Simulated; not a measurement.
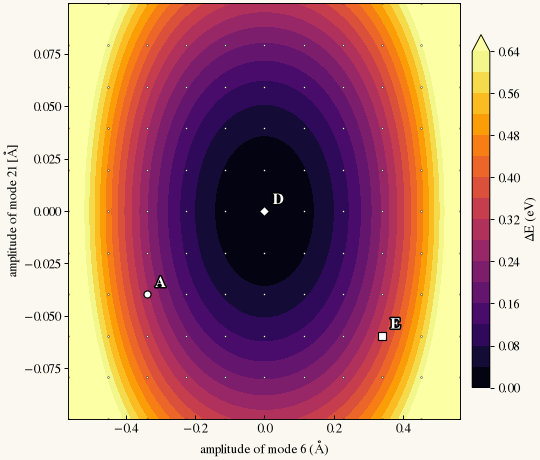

ZnO (P4_2/mnm, No. 136; 8 atoms in the cell). The energy is mapped over two normal modes frozen in (zone-centre modes of the 8-atom cell of this scan). Coordinates scanned: (1) amplitude of mode 6 (81 cm⁻¹), largest displacement; (2) amplitude of mode 21 (503 cm⁻¹), largest displacement. Nothing is relaxed (the cell and all other modes fixed). Grid: 11 × 11 points; 36 points were computed and 85 follow by symmetry. Points are written as (first, second). Energies: eV per cell, counted from the lowest grid point. Method: DFT LDA, scalar-relativistic, plane waves, PAW. Settings: cutoff 520 eV, k-mesh 6×6×8 in the order of the run's cell vectors, gaussian smearing 0.05 eV, no spin polarisation.

Drawn: filled contours, dots at the grid points, one colour for all values above the top of the scale, lettered points. Between grid points the surface is interpolated.

Question: Rank the lettered points by energy, lowest first.

Answer: D (0.00 eV), A (0.29 eV), E (0.34 eV).

Question: What kind of point is each of A, D, E: minimum, saddle, maximum or slope?

Answer: A: on a slope; D: minimum; E: on a slope. (In these two coordinates alone; a stationary point may lie a little off the grid point.)

PAW datasets: the set soft_1.

Timing: the run behind this (8 atoms in its input) took 19 min of wall time on 4 threads of Arm Neoverse V1. The command was `dft run input.yaml --threads 4 --pin off --max-ram 8192MiB --backend cpu --events-out ev --progress --plain --runs-dir out`. The host was shared, so the time is rough. The program was a development build.
